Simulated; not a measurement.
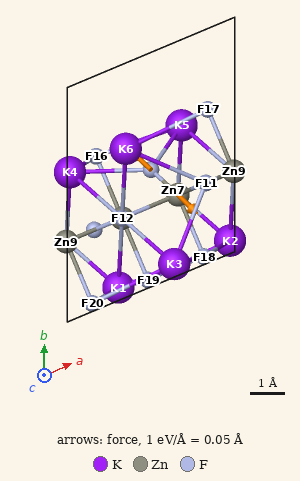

Starting geometry of a defect cell of composition K6Zn3F11 (cell charge +1) (started half-way along a vacancy jump, in the symmetry of that start) with the computed forces as orange arrows. The picture is a ball-and-stick view of the cell of the calculation (origin shifted), seen along the c axis.

Theory: DFT PBEsol, scalar-relativistic, plane waves, PAW. Settings: plane-wave cutoff 420 eV; k-point mesh 4 × 4 × 4; occupations gaussian; smearing width 0.05 eV; no spin polarisation; atoms relaxed in a fixed cell; force threshold 0.02 eV/Å; at most 60 steps.

> What follows when this structure is relaxed?

It isn't relaxed: the largest force vector, on a Zn atom, is 21.69 eV/Å. The final displacements have little in common with the starting forces (cosine between the two patterns 0.12). The atom that moves furthest is an F atom (1.06 Å along [0 2 1]). By element the largest moves are F 1.06 Å, K 0.17 Å, Zn 0.13 Å. The cell doesn't change. Some distances before and after: F–K 3.746 → 2.652 Å, F–K 3.765 → 3.026 Å, F–K 3.765 → 3.117 Å, F–Zn 1.430 → 1.932 Å. New near contacts form: F–K (3.75 → 2.65 Å), F–K (3.77 → 3.03 Å), F–K (3.77 → 3.12 Å). Among the angles between lasting bonds that change: F–Zn–F 135.3° → 101.0°, K–F–Zn 123.3° → 97.8°, K–F–Zn 123.3° → 98.8°. After 9 accepted moves (10 points after the start) the energy has fallen by 3.877 eV per cell of the calculation. Largest force component: 15 eV/Å at the start, 0.0088 eV/Å at the end. The line search rejected the trial step at point 9 of the run, counted from 0. The forces were under the threshold at step 8 (counted from 0), but the run went on from there. The run took of the order of 40 core-minutes on a shared host.

Limits of the set-up: the periodic images lie only 5.7 Å apart, so the values are limited by the cell's size; the cell is charged, on a uniform background, and energies carry no finite-size correction.
